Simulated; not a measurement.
# GdGa15P16 (cell with a defect): what the fields show

Input

```
crystal:
  lattice:
    - [-5.5051169637, -5.5051169637, 5.5051169637]
    - [5.5051169637, 5.5051169637, 5.5051169637]
    - [-5.5051169637, 5.5051169637, -5.5051169637]
  atoms:
    - { symbol: Gd, position: [0.25, 0.5, 0.25], spin: 7.0 }
    - { symbol: Ga, position: [0.5, 0.5, 0.0] }
    - { symbol: Ga, position: [0.25, 0.75, 0.0] }
    - { symbol: Ga, position: [0.75, 0.5, 0.75] }
    - { symbol: Ga, position: [0.5, 0.75, 0.75] }
    - { symbol: Ga, position: [0.25, 0.0, 0.75] }
    - { symbol: Ga, position: [0.0, 0.5, 0.5] }
    - { symbol: Ga, position: [0.75, 0.75, 0.5] }
    - { symbol: Ga, position: [0.5, 0.0, 0.5] }
    - { symbol: Ga, position: [0.25, 0.25, 0.5] }
    - { symbol: Ga, position: [0.0, 0.75, 0.25] }
    - { symbol: Ga, position: [0.75, 0.0, 0.25] }
    - { symbol: Ga, position: [0.5, 0.25, 0.25] }
    - { symbol: Ga, position: [0.0, 0.0, 0.0] }
    - { symbol: Ga, position: [0.75, 0.25, 0.0] }
    - { symbol: Ga, position: [0.0, 0.25, 0.75] }
    - { symbol: P, position: [0.0, 0.25, 0.0] }
    - { symbol: P, position: [0.25, 0.25, 0.75] }
    - { symbol: P, position: [0.0, 0.5, 0.75] }
    - { symbol: P, position: [0.5, 0.25, 0.5] }
    - { symbol: P, position: [0.25, 0.5, 0.5] }
    - { symbol: P, position: [0.0, 0.75, 0.5] }
    - { symbol: P, position: [0.75, 0.25, 0.25] }
    - { symbol: P, position: [0.5, 0.5, 0.25] }
    - { symbol: P, position: [0.25, 0.75, 0.25] }
    - { symbol: P, position: [0.0, 0.0, 0.25] }
    - { symbol: P, position: [0.75, 0.5, 0.0] }
    - { symbol: P, position: [0.5, 0.75, 0.0] }
    - { symbol: P, position: [0.25, 0.0, 0.0] }
    - { symbol: P, position: [0.75, 0.75, 0.75] }
    - { symbol: P, position: [0.5, 0.0, 0.75] }
    - { symbol: P, position: [0.75, 0.0, 0.5] }
  host:
    lattice:
      - [0.0, 2.7525584819, 2.7525584819]
      - [2.7525584819, 0.0, 2.7525584819]
      - [2.7525584819, 2.7525584819, 0.0]
    atoms:
      - { symbol: Ga, position: [0.0, 0.0, 0.0] }
      - { symbol: P, position: [0.25, 0.25, 0.25] }
basis:
  ecutwfc: 420
  xc_grid: 2
kpoints:
  mp_grid: { grid: [2, 2, 2], shift: [0.5, 0.5, 0.5] }
hamiltonian:
  xc: pbe
scf:
  occupations: { method: gaussian, width: 0.02 }
  lower_state_search: "off"
output:
  forces: true
  stress: false
  eigenvalues: true
  populations: true
  hubbard: { sites: [{ species: Gd, l: f }] }
  charged_corrections: { defect_position: [0.25, 0.5, 0.25] }
  write_density: true
  write_potential: true
  elf: true
  volumetric_format: npy
magnetization:
  spin_polarized: true
relax:
  adjacent_minimum: "off"
  f_tol: 0.03
  max_steps: 40
```

Run with:

```sh
dft run input.yaml --threads 8 --pin off --max-ram 16384MiB --backend cpu --events-out ev --progress --plain --runs-dir out
```

The fields are those of the relaxed geometry.

Spin-polarised.

These are results of DFT PBE, scalar-relativistic, plane waves, PAW, not measurements.

In a PAW calculation such maps are meaningful between the atoms, not at the nuclei.

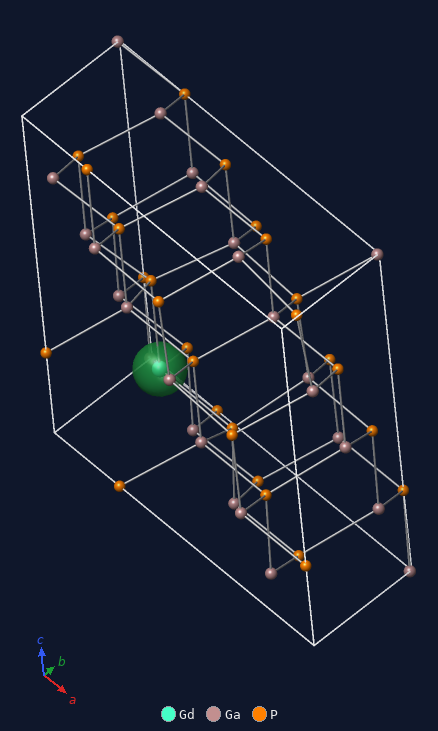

Figure 1. Isosurface of the spin density (up minus down) at +1 e/Å³ (green), seen slightly off an axis. Sticks mark near contacts.

### Where is the spin, and how is it ordered?

The spin density sits on Gd: +6.9 μB in one cell of 32 atoms: a single local moment. The cell of the calculation (32 atoms) carries 7.0 μB of net spin moment.

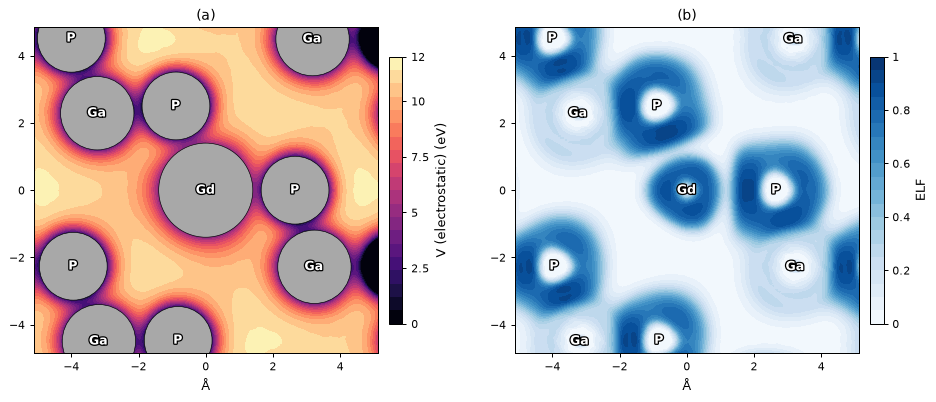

Figure 2. (a) electrostatic potential (local pseudopotential plus Hartree) felt by an electron; (b) electron localisation function on the (001) plane of the calculation cell. Grey discs cover the atomic cores in the potential map.

### Describe what can be read from this map.

- The plane passes through Gd, Ga and P nuclei.
- Ga–P (2.35 Å): the ELF peaks at about 0.90 in the valence shell of P, 0.8 Å from its nucleus, and is about 0.75 at the midpoint.
- Gd–P (2.66 Å): the ELF peaks at about 0.90 in the valence shell of P, 0.7 Å from its nucleus, and is about 0.45 at the midpoint.
- The features right at Gd lie inside the PAW spheres, where the map follows smoothed inner orbitals and isn't to be read closely.
- Outside the cores the potential energy rises away from the atoms and is highest about 2.1 Å from the nearest atoms; its zero is arbitrary.

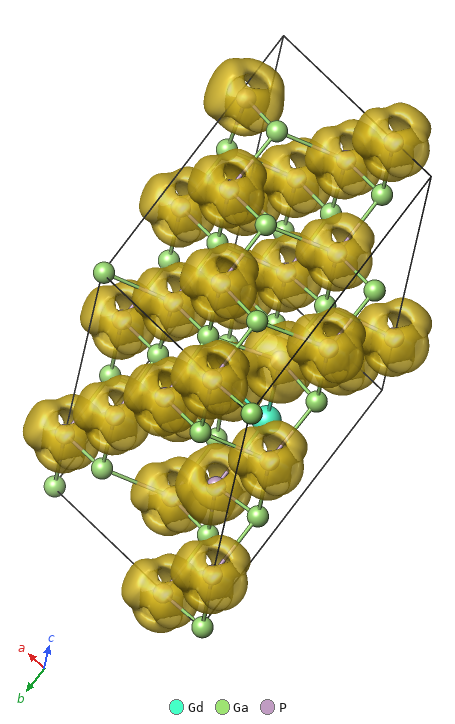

Figure 3. Isosurface of the ELF at 0.75 (yellow), seen at an oblique angle. Core shells and regions of very low density are left out. Sticks mark near contacts.

### What do the ELF domains correspond to?

At this value the surface marks out 16 regions on P in which the atom's valence shell and bonds are merged, counted in one cell of 32 atoms. Any copies at cell faces, edges or corners count once.

### Does the calculation give a band gap?

It is gapped, with a Kohn–Sham gap of 1.6 eV on the k-point mesh, an upper bound to the gap of this method.

The PBE relaxation behind this (32 atoms in its input) took 64 s of wall time on 8 threads of Arm Neoverse V2, with a peak memory of 2.6 GiB. The machine was shared with other jobs. The program was a development build.
